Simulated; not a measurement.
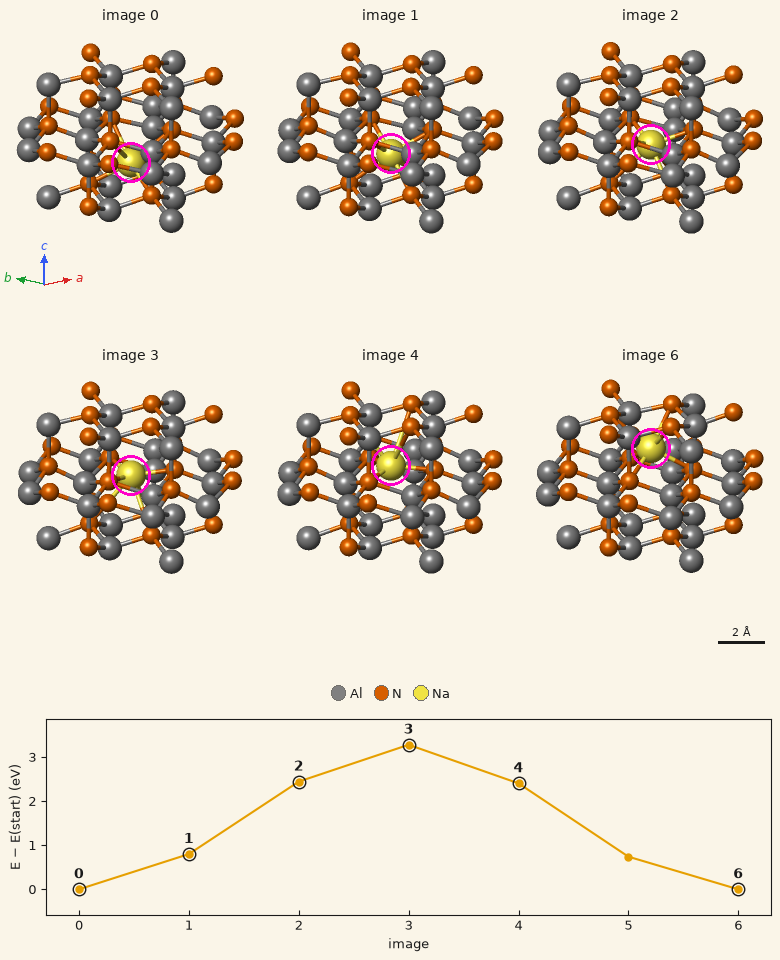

A search for the minimum-energy path of a defect cell of composition NaAl16N16 (cell charge +1) (33 atoms in the cell) by the nudged elastic band. Images are numbered from 0 (start) to 6 (end). A ball-and-stick model of the atoms within 4.9 Å of the middle of the path, seen from a free direction. The moving atom is ringed, with any periodic copies. Bonds to atoms that aren't drawn are left out.

Theory: DFT PBE, scalar-relativistic, plane waves, PAW. Run with plane-wave cutoff 420 eV; k-point mesh 2 × 2 × 2; Gaussian smearing 0.02 eV; 5 movable images; climbing image.

**Read off the barrier and say what moves.**

The barrier is about 3.28 eV in both directions, with image 3 at the top; the ends have the same energy. The Na atom travels furthest, 2.51 Å from end to end, along +c, on a straight line. At the highest image its nearest neighbour (N) is 1.93 Å away, against 2.09 Å at the start, and the surrounding atoms stand up to 0.14 Å off the mean of their end positions. The band is converged.

Limits of the set-up: the periodic images lie only 6.3 Å apart, so the values are limited by the cell's size; the cell is charged, on a uniform background, and energies carry no finite-size correction.

Run time: a run of the PBE path search behind this (33 atoms in its input) needed 89 s of wall time on 4 threads of Intel Xeon Platinum 8488C (Sapphire Rapids), with a peak memory of 1.7 GiB. Command: `dft run input.yaml --threads 4 --pin off --max-ram 8192MiB --backend cpu --events-out ev --progress --plain --runs-dir out`. The host was shared with other jobs. The program was a development build.
